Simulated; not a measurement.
# Calculations on Rh

Part 1: Scan

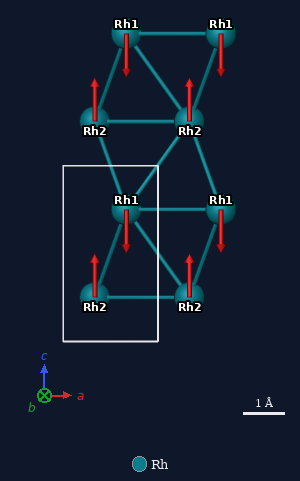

Energy scan for crystalline Rh (P6_3/mmc), in which a normal mode at the zone centre is frozen in with the cell fixed, the amplitude being the largest displacement of an atom. The picture shows the reference cell. The red arrows give the direction of positive displacement. The picture is a ball-and-stick view of the cell of the calculation, repeated 2 × 3 × 2 with one cell outlined, seen along the b axis.

These are results of DFT r2SCAN, scalar-relativistic, plane waves, PAW, not measurements. Settings: plane-wave cutoff 500 eV; k-point mesh 24 × 24 × 14; occupations gaussian; smearing width 0.15 eV; no spin polarisation. Energies (free energies at the smearing named) are counted from the relaxed crystal.

The input:
```yaml
crystal:
  lattice:
    - [2.703643185, 0.0, 0.0]
    - [-1.3518215925, 2.3414236809, 0.0]
    - [0.0, 0.0, 4.3486172186]
  atoms:
    - { symbol: Rh, position: [0.6666666667, 0.3333333333, 0.75] }
    - { symbol: Rh, position: [0.3333333333, 0.6666666667, 0.25] }
basis:
  ecutwfc: 500
kpoints:
  mp_grid: { grid: [24, 24, 14] }
hamiltonian:
  xc: r2scan
scf:
  occupations: { method: gaussian, width: 0.15 }
output:
  forces: true
  stress: true
  eigenvalues: true
```

Launched with:
```bash
dft run input.yaml --threads 2 --pin off --max-ram 5120MiB --backend cpu --events-out ev --progress --plain --runs-dir out
```

Question: What energies does the calculation give (the amplitude: −0.120, −0.090, −0.060, −0.030, 0.000, 0.015, 0.030, 0.045, 0.060, 0.075, 0.090, 0.105, 0.120 Å)?

Answer:
| largest displacement (Å) | energy change (meV/cell) |
| --- | --- |
| −0.120 | 328 |
| −0.090 | 183 |
| −0.060 | 81 |
| −0.030 | 20 |
| 0.000 | 0 |
| 0.015 | 5 |
| 0.030 | 20 |
| 0.045 | 46 |
| 0.060 | 81 |
| 0.075 | 127 |
| 0.090 | 183 |
| 0.105 | 250 |
| 0.120 | 328 |

Points that are alike by symmetry were computed once.

The harmonic wavenumber of the mode is 244 cm⁻¹, a stable vibration. The lowest computed point lies at the amplitude 0.00 Å (0 meV/cell). The well is symmetric. At the highest point the shortest interatomic distance is 2.49 Å, against 2.68 Å in the reference. The distortion takes the space group from P6_3/mmc to P-3m1.

Part 2: Scan

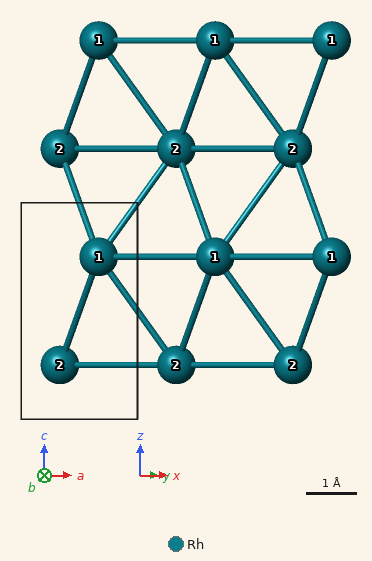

Energy scan for crystalline Rh (P6_3/mmc), in which the cell is strained equally along x and y and separately along z, with the atoms kept at their fractional coordinates. x, y and z are the Cartesian axes of the input. The picture shows the reference cell. A ball-and-stick model of the cell of the calculation, repeated 3 × 2 × 2 with one cell outlined, seen along the b axis.

Method: DFT r2SCAN, scalar-relativistic, plane waves, PAW. Set-up: plane-wave cutoff 500 eV; k-point mesh 24 × 24 × 14; occupations gaussian; smearing width 0.15 eV; no spin polarisation. Energies (free energies at the smearing named) are counted from the relaxed crystal.

The input:

The input is the one shown above.

> What energies does the calculation give on a grid with rows −0.080, −0.040, 0.000, 0.040, 0.080 and columns −0.080, −0.040, 0.000, 0.040, 0.080 (strain along x and y; strain along z)?

Rows: strain along x and y; columns: strain along z; values in meV/atom.

```
        −0.080  −0.040  0.000  0.040  0.080
−0.080     977     662    476    387    372
−0.040     420     206    101     74    105
 0.000     166      38      0     27     98
 0.040     113      58     75    146    251
 0.080     191     196    260    365    498
```

In pairs of (strain along x and y; strain along z): the lowest computed point lies at (0.000, 0.000) (0 meV/atom), the highest at (−0.080, −0.080) (977 meV/atom). The valley is tilted: raising the in-plane strain is made harder by raising the strain along z. Over the ranges scanned the energy rises more along the first axis, the in-plane strain. The pressure runs from −35.0 GPa at (0.080, 0.080) to 131.6 GPa at (−0.080, −0.080).

Part 3: One mode

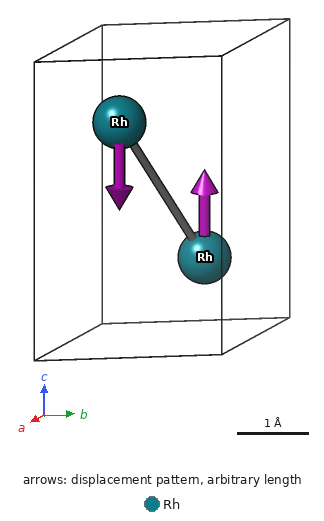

One vibrational mode of solid Rh at the zone centre. Displacements are drawn as purple arrows; their common scale and sign are arbitrary. The picture is a ball-and-stick view of the cell of the calculation, seen slightly off an axis.

Method: DFT r2SCAN, scalar-relativistic, plane waves, PAW.

The input:
```yaml
crystal:
  lattice:
    - [2.703643185, 0.0, 0.0]
    - [-1.3518215925, 2.3414236809, 0.0]
    - [0.0, 0.0, 4.3486172186]
  atoms:
    - { symbol: Rh, position: [0.6666666667, 0.3333333333, 0.75] }
    - { symbol: Rh, position: [0.3333333333, 0.6666666667, 0.25] }
basis:
  ecutwfc: 500
kpoints:
  mp_grid: { grid: [24, 24, 14] }
hamiltonian:
  xc: r2scan
scf:
  occupations: { method: gaussian, width: 0.15 }
output:
  eigenvalues: true
phonons:
  method: fd
  supercell: [1, 1, 1]
  amplitude: 0.02
  eigenvectors: true
  dielectric: false
```

Command:
```bash
dft run input.yaml --threads 2 --pin off --max-ram 5120MiB --backend cpu --events-out ev --progress --plain --runs-dir out
```

Q: Describe the mode and give its frequency.

A: This is the B₁g mode at 244 cm⁻¹, the highest optical level, silent by symmetry (neither infrared- nor Raman-active). All motion is along c; atoms of one kind move against one another, with no net shift of their sublattice.

Wall times, where recorded: r2SCAN single point (32 runs, 2 atoms), 5.9 to 12 s each; r2SCAN phonon run, 81 s. They ran on 2 threads of Intel Xeon 6975P-C (Granite Rapids). This isn't a like-for-like benchmark. The hosts were shared, and the program was a development build.
